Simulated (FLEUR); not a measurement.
## A series of single points on VO2

System: VO2 (C2/m, 3 atoms in the cell).
Method: Kohn-Sham DFT of a periodic cell, PBEsol, all-electron, spin-polarised (FLEUR MaX-R8.1 (later development tree)).

The 7 runs differ only in the geometry, by an even scaling of the cell at fixed fractional positions. The structure derives from a Materials Project entry.

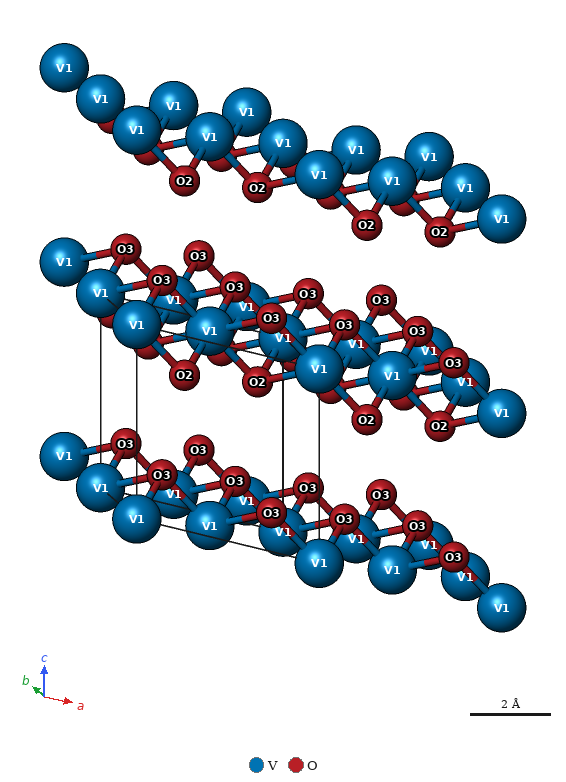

Figure 1. The structure of run 4 (ball-and-stick view of the cell 2 times as large as that of the calculation, set on its symmetry axes, repeated 2 × 2 × 2, seen slightly off an axis; atoms are numbered from 1 in the order of the input). An atom can appear more than once, as a periodic image.

**Input of run 4**
```
<?xml version="1.0" encoding="UTF-8" standalone="no"?>
<fleurInput fleurInputVersion="0.39">
   <comment>
      VO2                                                                                                 
   </comment>
   <calculationSetup>
      <cutoffs Kmax="5.38" Gmax="16.7" GmaxXC="16.7" numbands="0"/>
      <scfLoop itmax="60" minDistance="0.00001" maxIterBroyd="15" imix="Anderson" alpha="0.05" precondParam="0.0" spinf="2.0" sdNocoIR="T"/>
      <coreElectrons ctail="T" frcor="F" kcrel="0" coretail_lmax="0"/>
      <xcFunctional name="PBEs" relativisticCorrections="F"/>
      <magnetism jspins="2"/>
      <soc l_soc="F" theta="0.0" phi="0.0" spav="F"/>
      <expertModes spex="0" secvar="F"/>
      <geometryOptimization l_f="F" forcealpha="1.0" forcemix="BFGS" epsdisp="0.00001" epsforce="0.00001"/>
      <ldaU l_linMix="F" mixParam="0.05" spinf="1.0"/>
   </calculationSetup>
   <cell>
      <bzIntegration valenceElectrons="25.0" mode="hist" fermiSmearingEnergy="0.00183747">
         <kPointListSelection listName="default-1"/>
         <!-- k-points included here -->
         <xi:include xmlns:xi="http://www.w3.org/2001/XInclude" href="kpts.xml"> </xi:include>
      </bzIntegration>
      <!-- symmetry operations included here -->
      <xi:include xmlns:xi="http://www.w3.org/2001/XInclude" href="sym.xml"> </xi:include>
      <bulkLattice scale="1.0">
         <bravaisMatrix>
            <row-1>    4.7471337544545440    -2.8980783155081862     0.0000000000000000</row-1>
            <row-2>    4.7471337544545440     2.8980783155081862     0.0000000000000000</row-2>
            <row-3>   -2.9345708167003366     0.0000000000000000     9.0767873237363332</row-3>
         </bravaisMatrix>
      </bulkLattice>
   </cell>
   <atomSpecies>
      <species name="Vanadium (2.001" element="V" atomicNumber="23">
         <mtSphere radius="1.82" gridPoints="621" logIncrement="0.019"/>
         <atomicCutoffs lmax="8" lnonsphr="8"/>
         <electronConfig flipSpins="F">
            <coreConfig>(1s1/2) (2s1/2) (2p1/2) (2p3/2)</coreConfig>
            <valenceConfig>(3s1/2) (3p1/2) (3p3/2) (4s1/2) (3d3/2) (3d5/2)</valenceConfig>
            <stateOccupation state="(3d3/2)" spinUp="0.7005" spinDown="0.4995"/>
            <stateOccupation state="(3d5/2)" spinUp="1.8" spinDown="0.0"/>
         </electronConfig>
         <energyParameters s="4" p="4" d="3" f="4"/>
         <lo type="SCLO" l="0" n="3" eDeriv="0"/>
         <lo type="SCLO" l="1" n="3" eDeriv="0"/>
         <lo type="SCLO" l="1" n="3" eDeriv="1"/>
         <lo type="SCLO" l="2" n="3" eDeriv="2"/>
         <lo type="SCLO" l="3" n="4" eDeriv="2"/>
      </species>
      <species name="Oxygen (O)" element="O" atomicNumber="8">
         <mtSphere radius="1.39" gridPoints="477" logIncrement="0.022"/>
         <atomicCutoffs lmax="8" lnonsphr="8"/>
         <electronConfig flipSpins="F">
            <coreConfig>(1s1/2)</coreConfig>
            <valenceConfig>(2s1/2) (2p1/2) (2p3/2)</valenceConfig>
            <stateOccupation state="(2p1/2)" spinUp="0.666667" spinDown="0.666667"/>
            <stateOccupation state="(2p3/2)" spinUp="1.333333" spinDown="1.333333"/>
         </electronConfig>
         <energyParameters s="2" p="2" d="3" f="4"/>
         <lo type="SCLO" l="0" n="2" eDeriv="2"/>
         <lo type="SCLO" l="1" n="2" eDeriv="2"/>
         <lo type="SCLO" l="2" n="3" eDeriv="2"/>
      </species>
   </atomSpecies>
   <atomGroups>
      <atomGroup species="Vanadium (2.001">
         <relPos label="                   1">.0000000000 .0000000000 .0000000000</relPos>
         <force calculate="T" relaxXYZ="TTT"/>
      </atomGroup>
      <atomGroup species="Oxygen (O)">
         <relPos label="                   2">.2616710000 .2616710000 -.2010800000</relPos>
         <relPos label="                   3">-.2616710000 -.2616710000 .2010800000</relPos>
         <force calculate="T" relaxXYZ="TTT"/>
      </atomGroup>
   </atomGroups>
   <output dos="F" band="F" slice="F">
      <checks vchk="F" cdinf="F"/>
      <bandDOS minEnergy="-.5*Htr" maxEnergy="0.5*Htr" sigma="0.015" storeEVData="T"/>
      <vacuumDOS vacdos="F" integ="F" star="F" nstars="0" locx1="0.0" locy1="0.0" locx2="0.0" locy2="0.0" nstm="0" tworkf="0.0"/>
      <unfoldingBand unfoldBand="F" supercellX="1" supercellY="1" supercellZ="1"/>
      <plotting iplot="0" polar="F">
         <plot TwoD="T" vec1="  1.0  0.0  0.0" vec2="  0.0  1.0  0.0" vec3="  0.0  0.0  1.0" zero="  0.0  0.0  0.0" file="plot"/>
      </plotting>
      <chargeDensitySlicing numkpt="0" minEigenval="0.0" maxEigenval="0.0" nnne="0" pallst="F"/>
      <specialOutput eonly="F"/>
      <moessbauerParams electricFieldGradient="T" isomerShift="T" coreHyperfine="T" valenceHyperfine="T"/>
      <magneticCircularDichroism mcd="F" energyLo="-10.0" energyUp="0.0"/>
   </output>
  <!-- We include the file relax.xml here to enable relaxations (see documentation) -->
  <xi:include xmlns:xi="http://www.w3.org/2001/XInclude" href="relax.xml"> <xi:fallback/> </xi:include>
</fleurInput>
```

Command:
```bash
inpgen -f crystal.txt -profile fastHighL; mpirun -n 4 fleur_MPI -pe_per_kpt 1
```

Lattice vectors (Å) and fractional positions of run 4:
```
   2.512075   -1.533597    0.000000
   2.512075    1.533597    0.000000
  -1.552908    0.000000    4.803229
V   0.000000  0.000000  0.000000
O   0.261671  0.261671  0.798920
O   0.738329  0.738329  0.201080
```

Run 3 has the same physical settings and fractional positions; its lattice vectors (Å) are:
```
   2.495215   -1.523304    0.000000
   2.495215    1.523304    0.000000
  -1.542485    0.000000    4.770992
```

**Results, with one run withheld**

```tsv
run	volume per atom (Å³)	free energy per atom, from the lowest run given (meV)
1	11.596	0.00
2	11.843	6.99
3	12.090	?
4	12.336	37.52
5	12.583	59.88
6	12.830	86.23
7	13.077	116.23
```

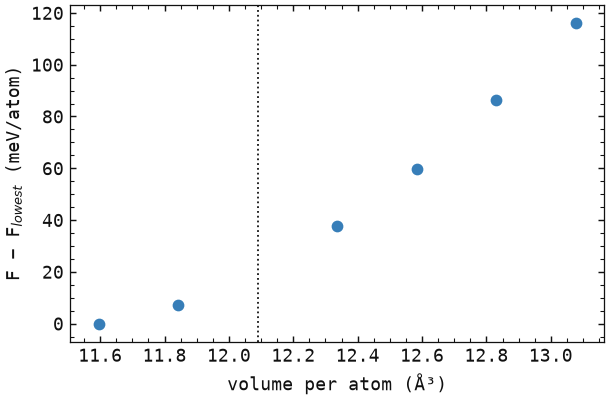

Figure 2. Free energy per atom of the runs given; the dotted line marks run 3.

What should run 3 give?

A cubic polynomial in V^(−2/3) (the Birch–Murnaghan form), fitted to the 6 runs given, misses them by at most 0.03 meV per atom. With x = V^(−2/3) − 0.18707 Å⁻², it reads F = 39.433 − 8267.4 x + 4.1574e+05 x² + 5.2901e+05 x³ (meV per atom). At run 3 it gives 19.75 meV per atom, and the run itself gives 19.70. The fit has no minimum inside this range.

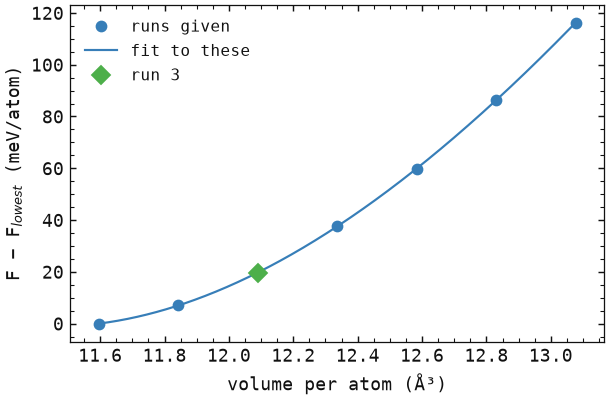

Figure 3. The fit and the withheld run.

**Output (run 3)**
```
Welcome to FLEUR        (www.flapw.de)
      MaX-Release 8.1          (www.max-centre.eu)

 ========== k-point set info ==========
 Selected k-point list: default-1
 k-point list type: mesh
 10 x 10 x 6
 Number of k points: 172

 ------------Calculation Setup---------------------------
 Number of MPI-tasks      :            4
 Number of PE/node        :            4
 Number of OMP-threads    :            1
 Using exactly            1  PE per kpt
 Using exactly            1  PE per kpt
 k-points in parallel     :            4
 pe's per k-point         :            1
 No of k-point loops      :           43
 Using exactly            1  PE per kpt
 Using exactly            1  PE per kpt
 Eigenvalue solver        :       lapack
 Number of basis functions:          761
 Approximate size of matrices (H+S) per k-point:         0.009 GB
 --------------------------------------------------------

 Iteration:     1   Distance:      32.80528713 me/bohr^3

 Iteration:     2   Distance:      26.20601130 me/bohr^3

 Iteration:     3   Distance:      12.04071625 me/bohr^3

 Iteration:     4   Distance:       8.89727478 me/bohr^3

 Iteration:     5   Distance:       6.91791979 me/bohr^3

 Iteration:     6   Distance:       7.02250204 me/bohr^3

 Iteration:     7   Distance:       2.09586433 me/bohr^3

 Iteration:     8   Distance:       2.45477901 me/bohr^3

 Iteration:     9   Distance:       1.54793660 me/bohr^3

 Iteration:    10   Distance:       0.80973925 me/bohr^3

 Iteration:    11   Distance:       0.32880005 me/bohr^3

 Iteration:    12   Distance:       0.13851350 me/bohr^3

 Iteration:    13   Distance:       0.12361979 me/bohr^3

 Iteration:    14   Distance:       0.05059049 me/bohr^3

 Iteration:    15   Distance:       0.03936062 me/bohr^3

 Iteration:    16   Distance:       0.03750734 me/bohr^3

 Iteration:    17   Distance:       0.02029718 me/bohr^3

 Iteration:    18   Distance:       0.01005022 me/bohr^3

 Iteration:    19   Distance:       0.00337388 me/bohr^3

 Iteration:    20   Distance:       0.00256142 me/bohr^3

 Iteration:    21   Distance:       0.00094791 me/bohr^3

 Iteration:    22   Distance:       0.00024263 me/bohr^3

 Iteration:    23   Distance:       0.00008914 me/bohr^3

 Iteration:    24   Distance:       0.00006724 me/bohr^3

 Iteration:    25   Distance:       0.00001393 me/bohr^3

 Iteration:    26   Distance:       0.00000767 me/bohr^3

 ********************************************************************
 Run finished successfully
 Stop message:
   all done
 ********************************************************************
```

Wall-clock times with 3 atoms in the input: PBEsol single point, 3.4 min; PBEsol equation of state (6 runs), 3 to 4.2 min each. They ran on 4 MPI ranks of Intel Xeon 6975P-C (Granite Rapids). Each time covers all that its run computed. The hosts were shared, so the times are rough.
